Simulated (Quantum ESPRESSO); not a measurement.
**A series of single points on GaAs**

System: GaAs (2 atoms in the cell).
Method: Kohn-Sham DFT of a periodic cell, PBEsol, PseudoDojo 0.4.1 SR PBEsol standard, no spin polarisation (Quantum ESPRESSO 7.5).

The 7 runs differ only in the geometry, by an even scaling of the cell at fixed fractional positions. The structure derives from an entry of the Crystallography Open Database.

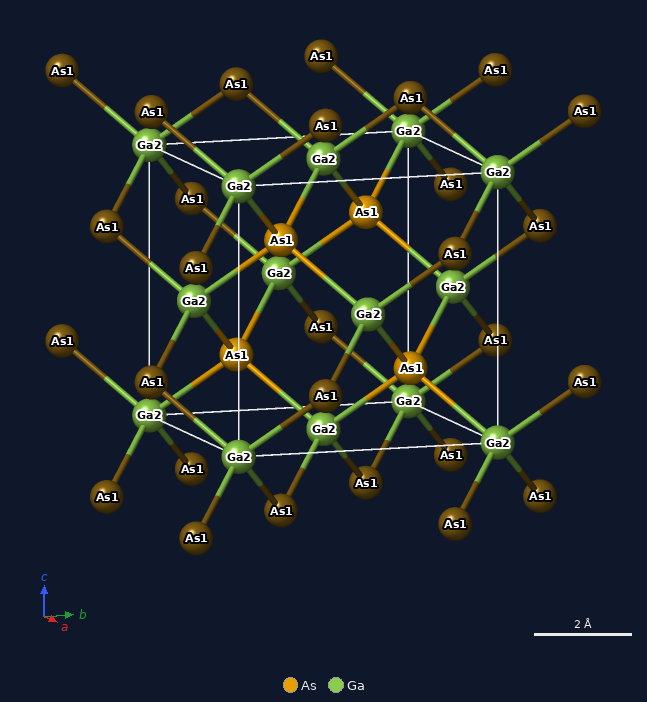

Figure 1. The structure of run 4 (ball-and-stick view of the cell 4 times as large as that of the calculation, set on its symmetry axes, seen slightly off an axis; neighbours outside the cell are drawn fainter; atoms are numbered from 1 in the order of the input).

**Input of run 4**
```
&CONTROL
  calculation = 'scf'
  prefix = 'pwscf'
  outdir = './tmp'
  pseudo_dir = './pseudo'
  tprnfor = .true.
  tstress = .true.
  disk_io = 'nowf'
/
&SYSTEM
  ibrav = 0
  nat = 2
  ntyp = 2
  ecutwfc = 84
  nbnd = 21
  occupations = 'smearing'
  smearing = 'fd'
  degauss = 0.00367493
/
&ELECTRONS
  conv_thr = 4d-10
  electron_maxstep = 120
  mixing_beta = 0.5
/
ATOMIC_SPECIES
As    74.9216 As.upf
Ga    69.7230 Ga.upf
CELL_PARAMETERS angstrom
   0.0000000000    2.8268500000    2.8268500000
   2.8268500000    0.0000000000    2.8268500000
   2.8268500000    2.8268500000    0.0000000000
ATOMIC_POSITIONS crystal
As     0.7500000000    0.7500000000    0.7500000000
Ga     0.0000000000    0.0000000000    0.0000000000
K_POINTS automatic
8 8 8 0 0 0
```

Command:
```bash
OMP_NUM_THREADS=1 pw.x -in pw.in > pw.out
```

Lattice vectors (Å) and fractional positions of run 4:
```
   0.000000    2.826850    2.826850
   2.826850    0.000000    2.826850
   2.826850    2.826850    0.000000
As  0.750000  0.750000  0.750000
Ga  0.000000  0.000000  0.000000
```

Run 3 differs from it as follows:
```diff
-   0.0000000000    2.8268500000    2.8268500000
-   2.8268500000    0.0000000000    2.8268500000
-   2.8268500000    2.8268500000    0.0000000000
+   0.0000000000    2.8078772807    2.8078772807
+   2.8078772807    0.0000000000    2.8078772807
+   2.8078772807    2.8078772807    0.0000000000
```

**Results, with one run withheld**

| run | volume per atom (Å³) | free energy per atom, from the lowest run given (meV) | pressure (GPa) | gap on the mesh (eV) |
| --- | --- | --- | --- | --- |
| 1 | 21.234 | 22.35 | 5.29 | 0.91 |
| 2 | 21.686 | 10.09 | 3.42 | 0.75 |
| 3 | 22.138 | ? | ? | ? |
| 4 | 22.590 | 0.00 | 0.25 | 0.44 |
| 5 | 23.041 | 1.17 | −1.08 | 0.30 |
| 6 | 23.493 | 5.86 | −2.24 | 0.15 |
| 7 | 23.945 | 13.65 | −3.27 | 0.00 |

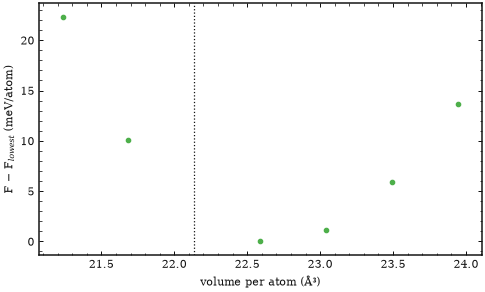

Figure 2. Free energy per atom of the runs given; the dotted line marks run 3.

Estimate the energy of run 3 from the others.

A cubic polynomial in V^(−2/3) (the Birch–Murnaghan form), fitted to the 6 runs given, misses them by at most 0.02 meV per atom. With x = V^(−2/3) − 0.12499 Å⁻², it reads F = −0.03534 + 236.51 x + 7.0476e+05 x² + 2.527e+06 x³ (meV per atom). At run 3 it gives 2.82 meV per atom, and the run itself gives 2.81. The slope of the fit gives a pressure −dF/dV of 1.75 GPa there, and the run prints 1.75 GPa. The fit has its minimum at 22.676 Å³ per atom, where V d²F/dV² gives 68.8 GPa: the bulk modulus at this level, since symmetry fixes the shape and the positions. The gap on the mesh goes, without turning, from 0.91 eV in run 1 to 0.00 eV in run 7; run 3 has 0.59 eV. These are gaps of this functional on this mesh, which can miss the band edges; they aren't the measured gap.

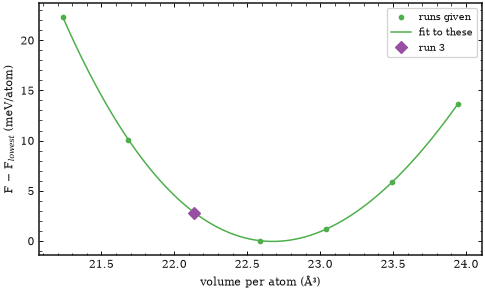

Figure 3. The fit and the withheld run.

**Some lines of the output (run 3)**
```
[...]
     unit-cell volume          =     298.7865 (a.u.)^3
     number of k points=    29  Fermi-Dirac smearing, width (Ry)=  0.0037
     total energy              =    -364.60920561 Ry
     total energy              =    -364.61413653 Ry
     total energy              =    -364.61429938 Ry
     total energy              =    -364.61433940 Ry
     total energy              =    -364.61434167 Ry
     total energy              =    -364.61434179 Ry
     total energy              =    -364.61434180 Ry
     the Fermi energy is     9.2815 ev
!    total energy              =    -364.61434180 Ry
     The total energy is F=E-TS. E is the sum of the following terms:
     Computing stress (Cartesian axis) and pressure
          total   stress  (Ry/bohr**3)                   (kbar)     P=       17.47
```

Time and hardware: 7 timed runs behind this (PBEsol single point; inputs of 2 atoms) took 28 to 33 s of wall time each (median 29 s), on one thread of Arm Neoverse V2. The hosts were shared, so the times are rough.
